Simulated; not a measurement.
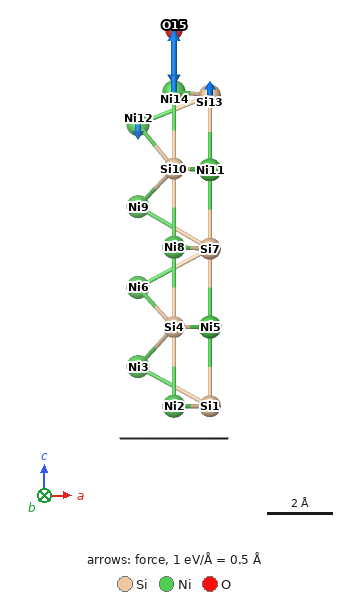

Starting geometry of a slab of composition Si₅Ni₉O (cut from the P6_3/mmc phase) with the computed forces as blue arrows. The picture is a ball-and-stick view of the 1 × 2 repeat of the cell, outlined in the plane, without the vacuum (origin shifted), seen along the b axis.

Case: O put at a top Ni site. The slab is the (0 0 1) face of SiNi2 with O on it. 6 atoms are held fixed.

The calculation used DFT PBEsol, scalar-relativistic, plane waves, PAW. (plane-wave cutoff 420 eV; k-point mesh 9 × 9 × 1; occupations gaussian; smearing width 0.1 eV; no spin polarisation; dipole correction; atoms relaxed in a fixed cell; force threshold 0.03 eV/Å; at most 70 steps)

Is this structure relaxed? If not, where do the atoms go?

Answer. It isn't relaxed: the largest force vector, on Ni14, is 3.86 eV/Å. The final displacements follow the starting forces only in part (cosine between the two patterns 0.64). The largest move is that of Ni14, 0.31 Å along the normal (+c). By element the largest moves are Ni 0.31 Å, O 0.05 Å, Si 0.03 Å. The lattice vectors keep their values. Among the contacts that change: Si10–Ni14 2.384 → 2.661 Å, Ni14–O15 1.900 → 1.641 Å, Ni12–Ni14 2.454 → 2.621 Å, Si10–Ni12 2.619 → 2.579 Å. Among the angles between lasting bonds that change: Si10–Ni14–Si13 87.2° → 80.3°, Si13–Ni14–O15 92.8° → 99.7°, Si10–Ni12–Si13 170.6° → 173.9°. After 7 geometry steps the energy has fallen by 0.673 eV per cell of the calculation. The largest force component left free by the constraints goes from 3.9 to 0.0019 eV/Å. Cost: 2.7 min on 4 threads of AMD EPYC 7R43 64-Core Processor (Zen 3) (shared host), peak memory 1.4 GiB.

Limits of the set-up: the periodic images lie only 3.9 Å apart, so the values are limited by the cell's size; an element that often carries a moment was run without spin polarisation.
